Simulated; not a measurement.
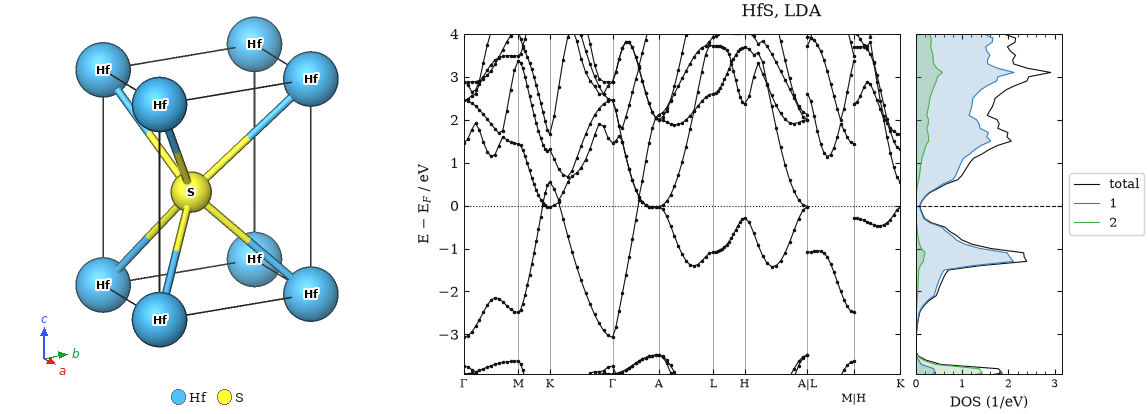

Band structure and density of states, beside the structure. Energies are counted from the Fermi level. The partial curves are projected on Löwdin-orthogonalised atomic shells.

Calculation on HfS, space group P-6m2, 2 atoms in the cell.

DFT LDA, scalar-relativistic, plane waves, PAW, no spin polarisation, 12×12×12 k mesh, Gaussian smearing of 0.1 eV.

Q: Assign each number in the legend. The candidates: Hf, S.

A: 1 is Hf; 2 is S.

Q: Metal, semiconductor or insulator?

A: A metal: bands cross the Fermi level along this path.

The cell is at −9 GPa in this functional. Spin-orbit coupling is left out, which matters for Hf.

Run time: the LDA single point behind this (2 atoms in its input) needed 21 s on one thread of Intel Xeon 6975P-C (Granite Rapids), with a peak memory of 0.46 GiB. The host was shared, so the time is rough. The program was a development build.
